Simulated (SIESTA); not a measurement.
# ZnO: 7 runs along one coordinate

System: ZnO (P6₃/mmc, 4 atoms in the cell).
Method: Kohn-Sham DFT of a periodic cell, PBEsol, PseudoDojo 0.4 standard, converted to PSML, no spin polarisation (SIESTA 5.4.2).

The 7 runs differ only in the geometry, by an even scaling of the cell at fixed fractional positions. The structure derives from a Materials Project entry.

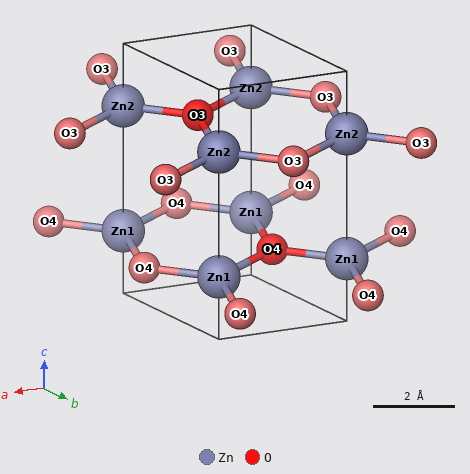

Figure 1. The structure of run 4 (ball-and-stick view of the cell of the calculation, seen at an oblique angle; neighbours outside the cell are drawn fainter; atoms are numbered from 1 in the order of the input). An atom can appear more than once, as a periodic image.

**Input of run 4**
```
SystemName                      ZnO
SystemLabel                     ZnO
NumberOfSpecies                 2
NumberOfAtoms                   4
%block ChemicalSpeciesLabel
  1  30 Zn
  2   8 O
%endblock ChemicalSpeciesLabel

LatticeConstant                 1.0 Ang
%block LatticeVectors
     3.2879671587     0.0000000000     0.0000000000
    -1.6439835793     2.8474630862     0.0000000000
     0.0000000000     0.0000000000     7.1304413500
%endblock LatticeVectors
AtomicCoordinatesFormat         Fractional
%block AtomicCoordinatesAndAtomicSpecies
     0.0000000000     0.0000000000     0.2500000000  1  Zn
     0.0000000000     0.0000000000     0.7500000000  1  Zn
     0.6666666667     0.3333333333     0.7500000000  2  O
     0.3333333333     0.6666666667     0.2500000000  2  O
%endblock AtomicCoordinatesAndAtomicSpecies

%block kgrid.MonkhorstPack
    9   0   0  0.0
    0   9   0  0.0
    0   0   4  0.0
%endblock kgrid.MonkhorstPack
XC.Functional                   GGA
XC.Authors                      PBEsol
PAO.BasisSize                   DZP
PAO.EnergyShift                 0.003 Ry
Mesh.Cutoff                     800 Ry
OccupationFunction              FD
ElectronicTemperature           0.05 eV
MaxSCFIterations                120
SCF.MustConverge                false
SCF.Mixer.Method                Pulay
SCF.Mixer.Weight                0.25
SCF.Mixer.History               8
SCF.DM.Tolerance                5.0e-05
SCF.H.Tolerance                 1.0e-03 eV
WriteForces                     true
Charge.Mulliken                 end
%block PAO.Basis
  Zn 5
  n=3 0 2
    2.276 0.000
  n=4 0 2
    6.317 0.000
  n=3 1 2
    2.537 0.000
  n=4 1 1
    6.317
  n=3 2 2
    4.164 0.000
%endblock PAO.Basis
```

Command:
```bash
siesta ZnO.fdf > ZnO.out 2>&1
```

Run 3 differs from it as follows:
```diff
-     3.2879671587     0.0000000000     0.0000000000
-    -1.6439835793     2.8474630862     0.0000000000
-     0.0000000000     0.0000000000     7.1304413500
+     3.2658996001     0.0000000000     0.0000000000
+    -1.6329498000     2.8283520199     0.0000000000
+     0.0000000000     0.0000000000     7.0825845970
```

**Results, with one run withheld**

| run | volume per atom (Å³) | free energy per atom, from the lowest run given (meV) | pressure (GPa) | gap on the mesh (eV) |
| --- | --- | --- | --- | --- |
| 1 | 15.688 | 1.63 | 1.99 | 0.97 |
| 2 | 16.022 | 0.00 | −0.42 | 0.97 |
| 3 | 16.356 | ? | ? | ? |
| 4 | 16.689 | 9.88 | −4.03 | 0.97 |
| 5 | 17.023 | 20.16 | −5.85 | 0.97 |
| 6 | 17.357 | 34.14 | −7.44 | 0.97 |
| 7 | 17.691 | 50.82 | −8.56 | 0.96 |

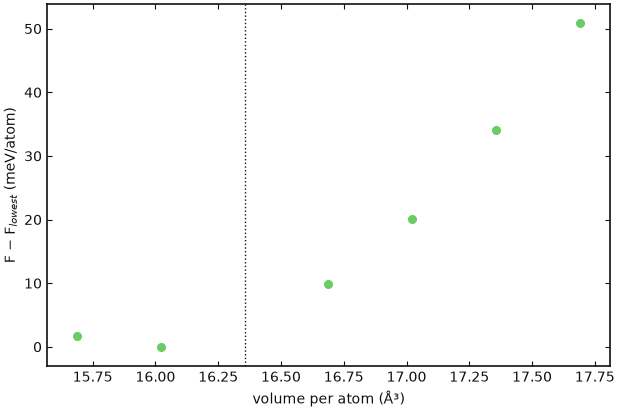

Figure 2. Free energy per atom of the runs given; the dotted line marks run 3.

Fit the runs given and predict run 3.

A cubic polynomial in V^(−2/3) (the Birch–Murnaghan form), fitted to the 6 runs given, misses them by at most 0.13 meV per atom. With x = V^(−2/3) − 0.15294 Å⁻², it reads F = 10.588 − 4460.3 x + 4.6953e+05 x² − 1.4031e+05 x³ (meV per atom). At run 3 it gives 2.91 meV per atom, and the run itself gives 3.16. The slope of the fit gives a pressure −dF/dV of −2.38 GPa there, and the run prints −2.42 GPa. The fit has its minimum at 15.968 Å³ per atom, where V d²F/dV² gives 104 GPa. Cell shape and fractional positions are held, so this is the stiffness under even scaling; the relaxed bulk modulus wasn't computed and can be far lower in a crystal of layers, chains or molecules like this one.

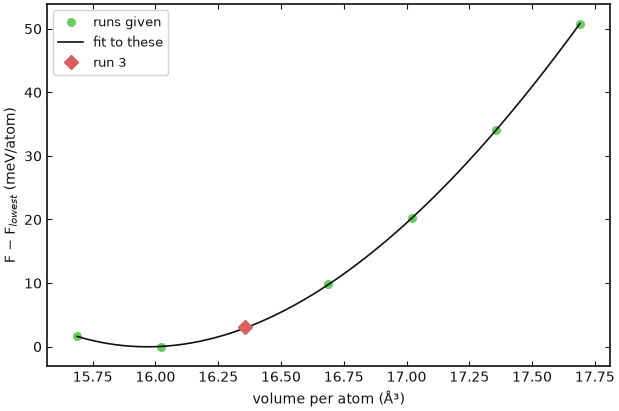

Figure 3. The fit and the withheld run.

**Some lines of the output (run 3)**
```
[...]
outcell: Cell volume (Ang**3)        :     65.4226
stepf: Fermi-Dirac step function
siesta: Etot    =    -12240.063058
siesta: FreeEng =    -12240.074926
        iscf     Eharris(eV)        E_KS(eV)     FreeEng(eV)     dDmax    Ef(eV) dHmax(eV)
siesta: E_KS(eV) =           -12265.1030
siesta: E_KS - E_eggbox =    -12265.1030
siesta: Etot    =    -12265.103030
siesta: FreeEng =    -12265.103032
siesta:         Fermi =      -4.018320
siesta: Cell volume =         65.422639 Ang**3
    Orbital volume contribution        =           1.632127 eV
```

Notes: Points of doubt noted for this run: mulliken charges of long orbitals; valence orbitals made in semicore potential. With a small basis of atomic orbitals these values can differ much from converged plane-wave results.

Time and hardware: 7 timed runs behind this (PBEsol single point; inputs of 4 atoms) took 18 to 20 s of wall time each (median 19 s), on one thread of AMD EPYC 9R45 (Zen 5). The hosts were shared with other jobs, which can slow a run.
